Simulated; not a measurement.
Input of the run:

```
crystal:
  lattice:
    - [4.7035829134, 0.0, 0.0]
    - [-2.3206826702, 4.0912252649, 0.0]
    - [0.0, 0.0, 21.230730558]
  atoms:
    - { symbol: Ti, position: [0.0, 0.0, 0.4003630481] }
    - { symbol: Si, position: [0.3365450033, 0.6634549967, 0.4003630481] }
    - { symbol: Si, position: [0.6634549967, 0.3365450033, 0.4003630481] }
    - { symbol: Ti, position: [0.0, 0.5, 0.5] }
    - { symbol: Si, position: [0.6634549967, 0.8365450033, 0.5] }
    - { symbol: Si, position: [0.3365450033, 0.1634549967, 0.5] }
    - { symbol: Ti, position: [0.5, 0.5, 0.5996369519] }
    - { symbol: Si, position: [0.8365450033, 0.1634549967, 0.5996369519] }
    - { symbol: Si, position: [0.1634549967, 0.8365450033, 0.5996369519] }
basis:
  ecutwfc: 420
kpoints:
  mp_grid: { grid: [7, 7, 1] }
hamiltonian:
  xc: pbe
  dispersion: d3bj
scf:
  occupations: { method: gaussian, width: 0.1 }
output:
  forces: true
  eigenvalues: true
  write_density: true
  write_potential: true
  elf: true
  volumetric_format: npy
relax:
  adjacent_minimum: "off"
  f_tol: 0.03
  max_steps: 70
  constraints: [{ sites: [0, 1, 2] }]
efield:
  axis: 3
  dipole_correction: true
  ramp_width: 0.04
```

Launched with:
```bash
dft run input.yaml --threads 2 --pin off --max-ram 5120MiB --backend cpu --events-out ev --progress --plain --runs-dir out
```

What does the potential across the slab give for the work function?

The work function is 3.74 eV on the top face and 3.79 eV on the bottom face. The two vacuum levels nearly agree, so the slab has next to no dipole along its normal. The outermost atoms are 4.3 Å apart, which leaves 16.9 Å of vacuum in a cell 21.2 Å high.

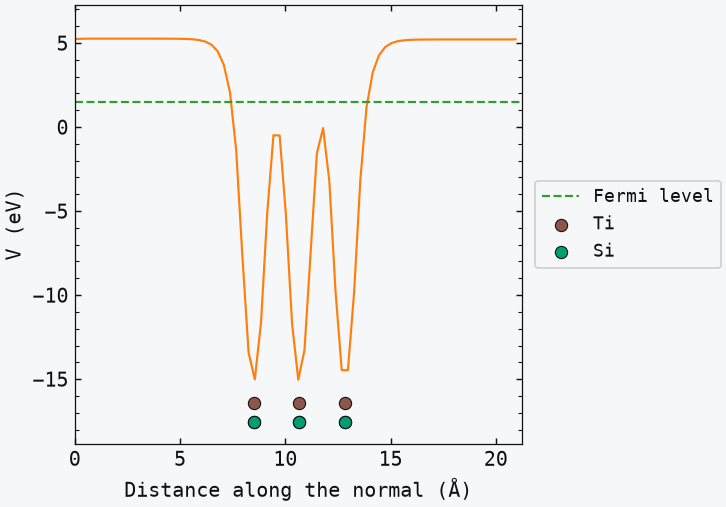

Plane-averaged electrostatic potential energy of an electron across the slab; circles at the bottom mark the heights of the atoms (positions after relaxation).
